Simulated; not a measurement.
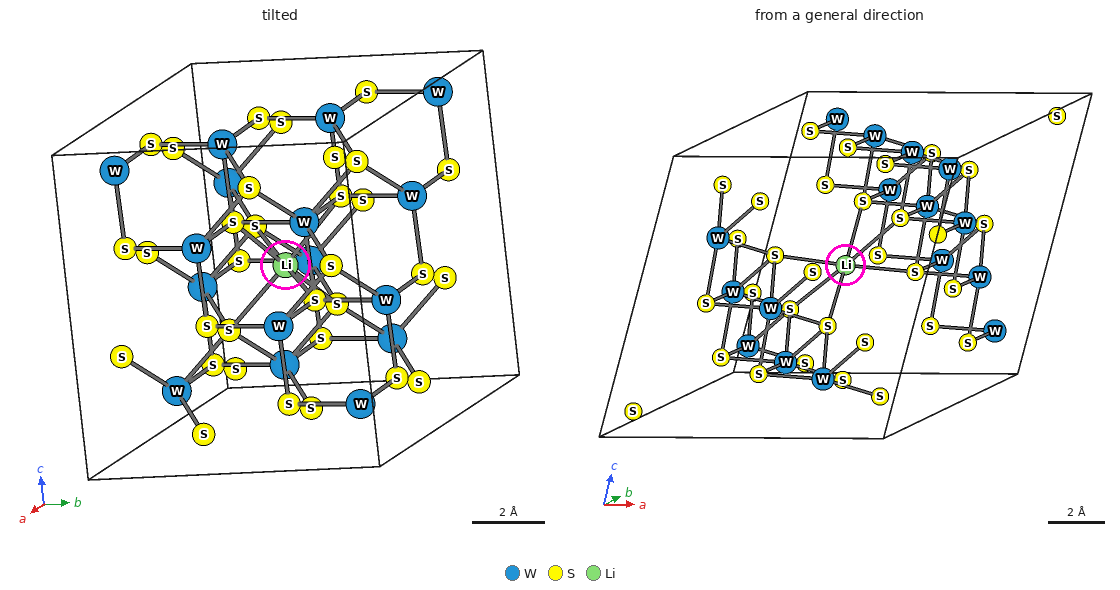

A ball-and-stick rendering, viewed slightly off an axis and from a general direction. The lines enclose the supercell; boundary atoms appear with their images. The host is WS2, in a cell of 48 sites, and the cell is neutral. A ring marks the defect's site.

Q: Where does the cell differ from the host, and how?

A: An interstitial lithium atom. It is bonded to six S at about 2.8 to 2.9 Å. Some metal-metal contacts may not be counted.

The initial geometry was a structure listed in the Materials Project, repeated into a supercell with a point defect put in. Earlier steps of the study may have refined or changed the cell and positions. It was set up as input for a calculation with the program.
